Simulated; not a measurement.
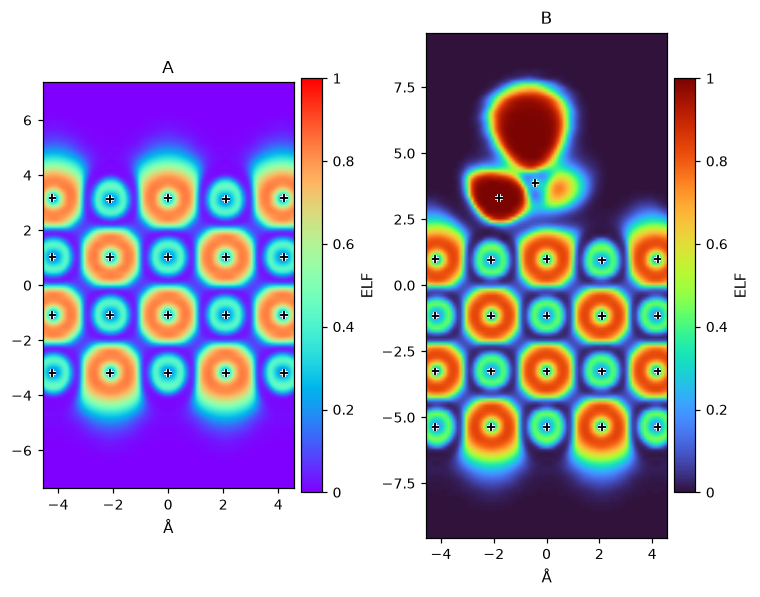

The ELF of 2 systems, each on a plane through atoms (crosses mark nuclei in the plane).

Method: DFT PBE+D3(BJ), scalar-relativistic, plane waves, PAW.

System 1: MgO (slab), the (11̄0) plane of the calculation cell, a cut from vacuum to vacuum. Relaxed with some atoms held in place (force components of up to 0.5 eV/Å remain on those).

```xyz
32
Lattice="5.9506 0.0000 0.0000 0.0000 5.9506 0.0000 0.0000 0.0000 22.3116" Properties=species:S:1:pos:R:3 pbc="T T T"
Mg    1.4877    1.4877    8.0000
Mg    1.4877    4.4630    8.0000
Mg    4.4630    1.4877    8.0000
Mg    4.4630    4.4630    8.0000
O     2.9753    2.9753    8.0000
O     2.9753    0.0000    8.0000
O     0.0000    2.9753    8.0000
O     0.0000    0.0000    8.0000
Mg    2.9753    2.9753   10.1038
Mg    2.9753    0.0000   10.1038
Mg    0.0000    2.9753   10.1038
Mg    0.0000    0.0000   10.1038
O     4.4630    4.4630   10.1038
O     4.4630    1.4877   10.1038
O     1.4877    4.4630   10.1038
O     1.4877    1.4877   10.1038
Mg    4.4630    4.4630   12.2165
Mg    4.4630    1.4877   12.2165
Mg    1.4877    4.4630   12.2165
Mg    1.4877    1.4877   12.2165
O     0.0000    0.0000   12.2107
O     0.0000    2.9753   12.2107
O     2.9753    0.0000   12.2107
O     2.9753    2.9753   12.2107
Mg    0.0000    0.0000   14.3069
Mg    0.0000    2.9753   14.3069
Mg    2.9753    0.0000   14.3069
Mg    2.9753    2.9753   14.3069
O     1.4877    1.4877   14.3573
O     1.4877    4.4630   14.3573
O     4.4630    1.4877   14.3573
O     4.4630    4.4630   14.3573
```

System 2: Mg$_{16}$SiH$_{4}$O$_{16}$ (slab), the (11̄0) plane of the calculation cell, a cut from vacuum to vacuum. Relaxed with some atoms held in place (force components of up to 0.5 eV/Å remain on those).

```xyz
37
Lattice="5.9506 0.0000 0.0000 0.0000 5.9506 0.0000 0.0000 0.0000 26.7204" Properties=species:S:1:pos:R:3 pbc="T T T"
Mg    1.4877    1.4877    8.0001
Mg    1.4877    4.4630    8.0001
Mg    4.4630    1.4877    8.0001
Mg    4.4630    4.4630    8.0001
O     2.9753    2.9753    8.0001
O     2.9753    0.0000    8.0001
O     0.0000    2.9753    8.0001
O     0.0000    0.0000    8.0001
Mg    2.9753    2.9753   10.1038
Mg    2.9753    0.0000   10.1038
Mg    0.0000    2.9753   10.1038
Mg    0.0000    0.0000   10.1038
O     4.4630    4.4630   10.1038
O     4.4630    1.4877   10.1038
O     1.4877    4.4630   10.1038
O     1.4877    1.4877   10.1038
Mg    4.4634    4.4635   12.2158
Mg    4.4634    1.4876   12.2184
Mg    1.4884    4.4633   12.2182
Mg    1.4875    1.4863   12.2155
O     0.0006    0.0002   12.2134
O     0.0011    2.9748   12.2109
O     2.9755    0.0006   12.2123
O     2.9751    2.9745   12.2091
Mg    5.9454    5.9451   14.3138
Mg    5.9491    2.9801   14.3072
Mg    2.9813    5.9475   14.3130
Mg    2.9800    2.9797   14.3021
O     1.4880    1.4881   14.3611
O     1.4915    4.4591   14.3512
O     4.4619    1.4927   14.3523
O     4.4637    4.4622   14.3563
H     2.6708    0.5940   16.7761
Si    1.3267    1.0496   17.2405
H     1.1153    2.5043   16.9942
H     0.2240    0.2206   16.6663
H     1.2815    0.8283   18.7238
```

### Which map belongs to which system?

Panel A is system 1, MgO: the plane holds Mg and O. Mg–O (2.10 Å): the ELF peaks at about 0.85 in the valence shell of O, 0.7 Å from its nucleus, and is about 0.35 at the midpoint (a closed-shell, largely ionic contact). Panel B is system 2, Mg$_{16}$SiH$_{4}$O$_{16}$: the plane holds Mg, O, Si and H. Si–H (1.49 Å): the ELF is about 1 at the midpoint: a covalent bond by its length.

Of two timed runs behind this (PBE+D3(BJ) relaxation; inputs of 32 to 37 atoms), the shorter took 41 s of wall time and the longer 11 min, on 4 threads of Arm Neoverse V2 or Intel Xeon at 2.5 GHz (Skylake/Cascade Lake). Launch command: `dft run input.yaml --threads 4 --pin off --max-ram 10240MiB --backend cpu --events-out ev --progress --plain --runs-dir out`. The hosts were shared, so the times are rough. The program was a development build.
